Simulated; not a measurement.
Structure data:

```cif
data_structure
_symmetry_space_group_name_H-M 'P 1'
_symmetry_Int_Tables_number 1
_cell_length_a 4.0299
_cell_length_b 4.0299
_cell_length_c 5.2432
_cell_angle_alpha 90.000
_cell_angle_beta 90.000
_cell_angle_gamma 90.000
_cell_volume 85.15
loop_
_atom_site_label
_atom_site_type_symbol
_atom_site_fract_x
_atom_site_fract_y
_atom_site_fract_z
_atom_site_occupancy
Si1 Si 0.00000 0.00000 0.00000 1
Ge1 Ge 0.50000 0.00000 0.25000 1
Si2 Si 0.50000 0.50000 0.50000 1
Ge2 Ge 0.00000 0.50000 0.75000 1
```

**What crystal do these data define?**

Chemical formula SiGe. Space group I-4m2 (No. 119), lattice body-centred tetragonal. The cell comprises 2 formula units: 2 Si, 2 Ge. The polyhedra are GeSi4 tetrahedra; they share corners. Si is coordinated by four Ge in a tetrahedral arrangement at 2.40 Å. Each Ge atom is coordinated by four Si in a tetrahedral arrangement at 2.40 Å. The bonds build a three-dimensional framework.

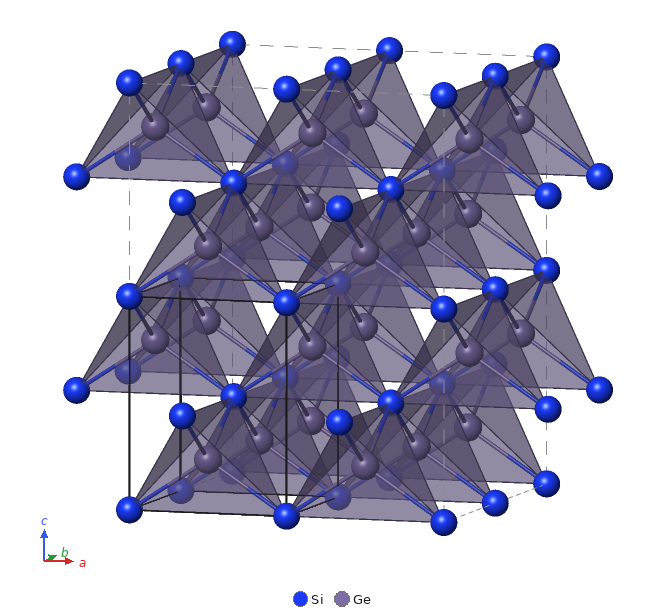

The crystal in a polyhedral representation, seen slightly off an axis. The picture spans 2×2×2 cells, one conventional unit cell being drawn with solid lines. A few atoms beyond the faces are included. Colours: silicon blue, germanium purple.

Provenance: a structure listed in the Materials Project. The cell was then strained or its atoms displaced on purpose. An electronic-structure calculation with the program was run on it.

Run time: the PBE single point behind this (2 atoms in its input) took 1.8 s of wall time on one thread (processor not recorded). The command was `dft run input.yaml --threads 1 --pin off --max-ram 1228MiB --backend cpu --events-out ev --progress --plain --runs-dir out`. The program was a development build.
